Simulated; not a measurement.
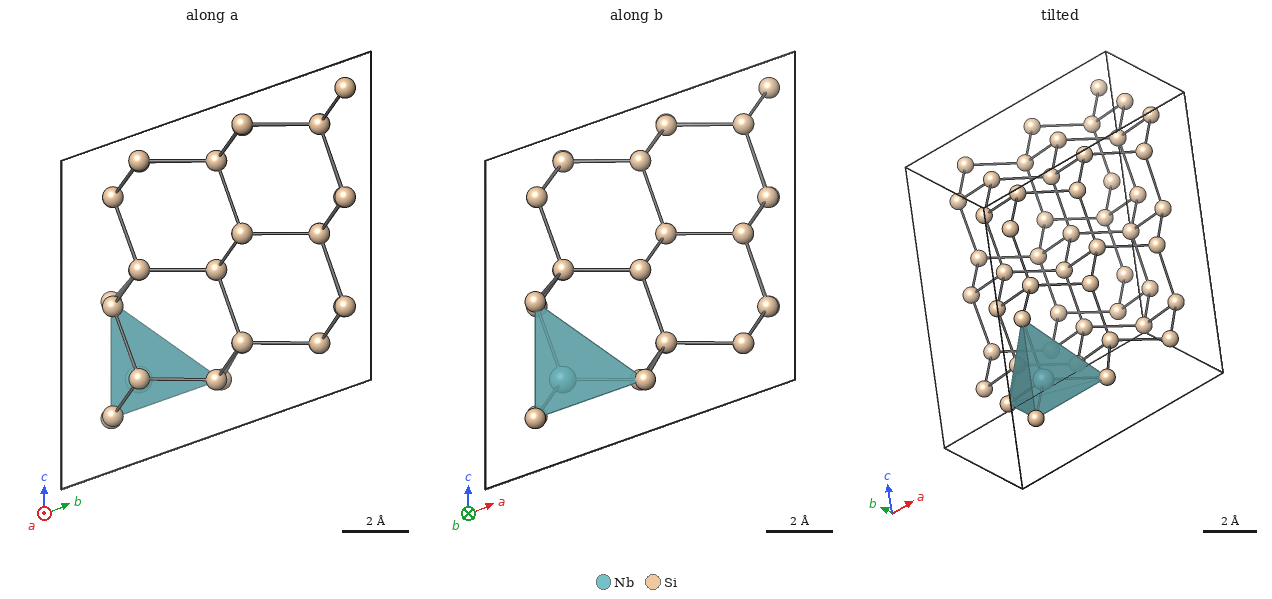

Polyhedral drawing of the structure, looking along the a axis, along the b axis and slightly off an axis. The frame is the simulation cell; atoms at its boundary are shown with their periodic copies.

Cell dimensions are a = 11.51 Å, b = 11.51 Å, c = 11.51 Å, α = 60.00°, β = 60.00°, γ = 60.00°.

A stick is drawn for Nb–Si up to 3.58 Å, Si–Si up to 2.58 Å (cut-off distances).

The composition is NbSi₅₃.

What lattice type does the structure have?

Answer. Face-centred cubic.

What are the neighbours of Nb?

Answer. Four Si in a tetrahedral arrangement at about 2.5 Å.

In how many dimensions do the bonds extend?

Answer. The bonds build a three-dimensional framework.

Name the polyhedra and say how they connect.

Answer. The polyhedra are NbSi4 tetrahedra; they share no atoms with one another.

The initial geometry was a structure as deposited in the Crystallography Open Database, repeated into a supercell with a point defect put in. The atoms were relaxed in a fixed cell with DFT, PBE, plane-wave PAW, scalar-relativistic.

Cost: the run behind this (54 atoms in its input) needed 2.6 min of wall time on one thread of Arm Neoverse V2, with a peak memory of 1.8 GiB. Command: `dft run input.yaml --threads 1 --pin off --max-ram 3072MiB --backend cpu --events-out ev --progress --plain --runs-dir out`. The host was shared, and the program was a development build.
